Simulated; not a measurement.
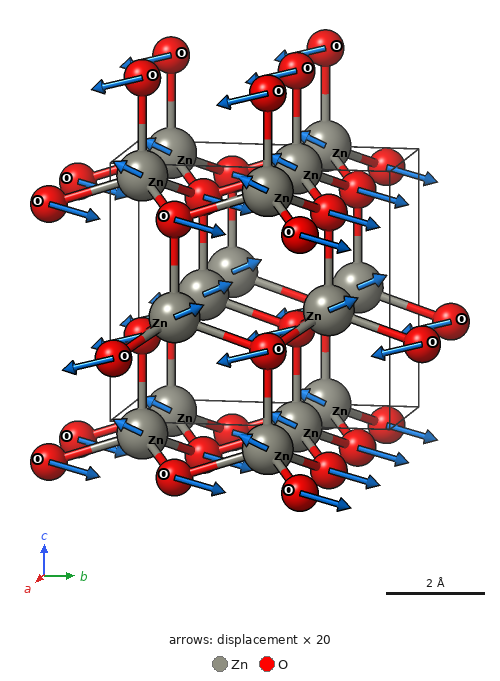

This is a relaxation of crystalline ZnO (set up in Cmc2_1). The starting structure is drawn; blue arrows show the displacements (the part carried along by the change of the cell is left out), 20 times their true length.

The picture is a ball-and-stick view of the cell of the calculation, repeated 2 × 1 × 1 with one cell outlined, seen slightly off an axis.

Case: film's bulk on the substrate's plane, third vector and atoms relaxed.

Theory: DFT PBE, scalar-relativistic, plane waves, PAW.

Input
```yaml
crystal:
  lattice:
    - [3.0832930648, 0.0, 0.0]
    - [0.0, 5.8776120342, 0.0]
    - [0.0, 0.0, 5.3812077676]
  atoms:
    - { symbol: Zn, position: [0.0, 0.3333333333, 0.5006044145] }
    - { symbol: Zn, position: [0.5, 0.8333333333, 0.5006044145] }
    - { symbol: Zn, position: [0.5, 0.1666666667, 0.0006044145] }
    - { symbol: Zn, position: [0.0, 0.6666666667, 0.0006044145] }
    - { symbol: O, position: [0.0, 0.3333333333, 0.8797055855] }
    - { symbol: O, position: [0.5, 0.8333333333, 0.8797055855] }
    - { symbol: O, position: [0.5, 0.1666666667, 0.3797055855] }
    - { symbol: O, position: [0.0, 0.6666666667, 0.3797055855] }
basis:
  ecutwfc: 420
kpoints:
  mp_grid: { grid: [9, 5, 5] }
hamiltonian:
  xc: pbe
scf:
  occupations: { method: gaussian, width: 0.02 }
output:
  forces: true
  stress: true
  eigenvalues: true
  write_density: true
  write_potential: true
  elf: true
  volumetric_format: npy
relax:
  adjacent_minimum: "off"
  f_tol: 0.01
  max_steps: 50
  cell: { fix: [a, b, gamma], stress_tol: 0.1 }
```

Run as
```bash
dft run input.yaml --threads 8 --pin off --max-ram 20480MiB --backend cpu --events-out ev --progress --plain --runs-dir out
```

**Which element moves most?**

Oxygen: up to 0.056 Å, against 0.035 Å for zinc.

**What did the optimiser do to the structure, and how much energy did it gain?**

The energy falls by 0.134 eV per cell of the calculation in 4 accepted moves (5 points after the start). Largest force component: 0.66 eV/Å at the start, 0.00073 eV/Å at the end. The pressure goes from 2.31 to 1.71 GPa. At 1 point the geometry stayed and the basis and grid were re-selected for the new cell (energy shift of 2.7 meV per cell of the calculation at most each time). The largest moves relative to the cell, 0.056 Å, are those of O5, O6, O7 and O8. O8 goes along [0 −3 −1]. Largest moves by element: O 0.056 Å, Zn 0.035 Å. The volume changes by −0.7 %, with a unchanged at 3.083 Å, b unchanged at 5.878 Å, c 5.381 → 5.345 Å (−0.7 %). Among the contacts that change: Zn1–O8 2.064 → 1.991 Å, Zn1–O7 1.939 → 1.992 Å, Zn1–O5 2.040 → 1.998 Å. Bond angles that change, for instance: O8–Zn2–O8 105.3° → 101.4°, Zn2–O8–Zn2 105.3° → 101.4°, Zn1–O8–Zn4 108.4° → 110.5°. The space group stays Cmc2_1 (No. 36).

Cost: the PBE cell relaxation behind this (8 atoms in its input) needed 19 s of wall time on 8 threads of Arm Neoverse V1, with a peak memory of 0.59 GiB. The host was shared with other jobs. The program was a development build.
